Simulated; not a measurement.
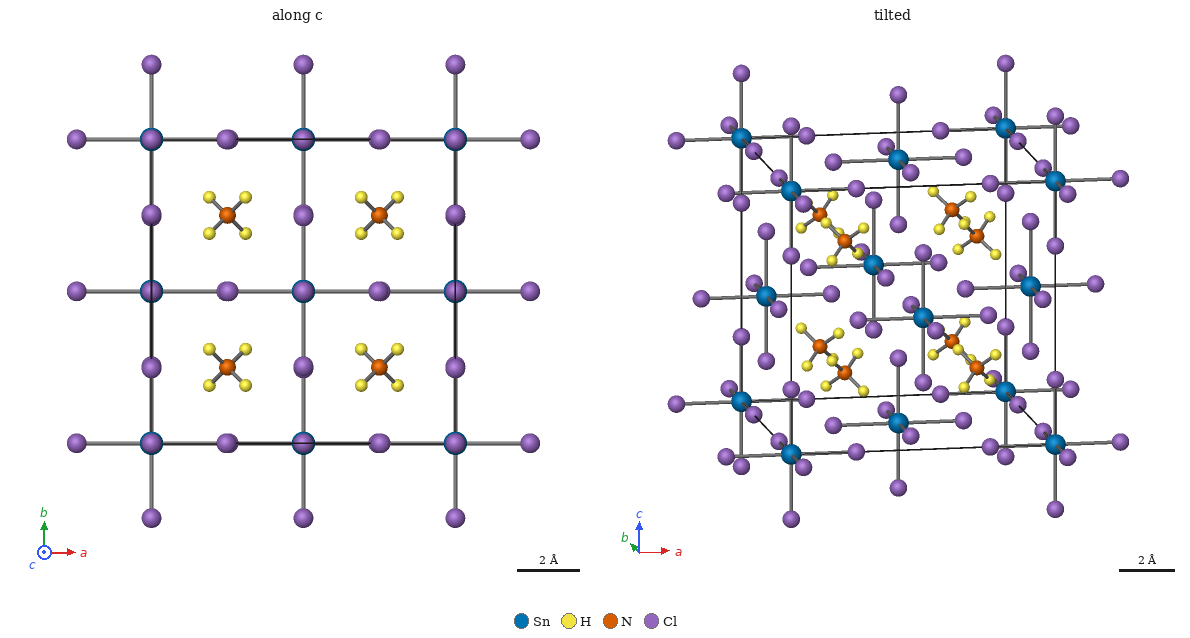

Drawn in the ball-and-stick manner and seen along the c axis and slightly off an axis. The lines enclose the conventional unit cell; boundary atoms appear with their images. Finite groups of bonded atoms are drawn whole.

SnH8N2Cl6, space group Fm-3m (No. 225), a = 9.92 Å, b = 9.92 Å, c = 9.92 Å, α = 90.00°, β = 90.00°, γ = 90.00°.

Method used: DFT, PBE, plane waves, PAW. It ran with a cutoff energy of 420 eV, k-points about 0.27 Å⁻¹ apart, Fermi-Dirac smearing of 0.02 eV, no spin polarisation.

Question: How large a gap does the method give, if there is one?

Answer: A semiconductor at this level, with a gap of 2.34 eV, direct.

Question: What pressure does the calculation give for this cell?

Answer: The computed pressure is 2.8 GPa (compressed: it would expand).

Origin of the cell: a structure listed in the Materials Project. Earlier steps of the study may have refined or changed the cell and positions. A calculation with the program used it as input.

Cost: the PBE band structure behind this (17 atoms in its input) needed 2 s of wall time on one NVIDIA H100 GPU, with 4 threads of AMD EPYC 7R13 (Zen 3). The host was shared, and the program was a development build.
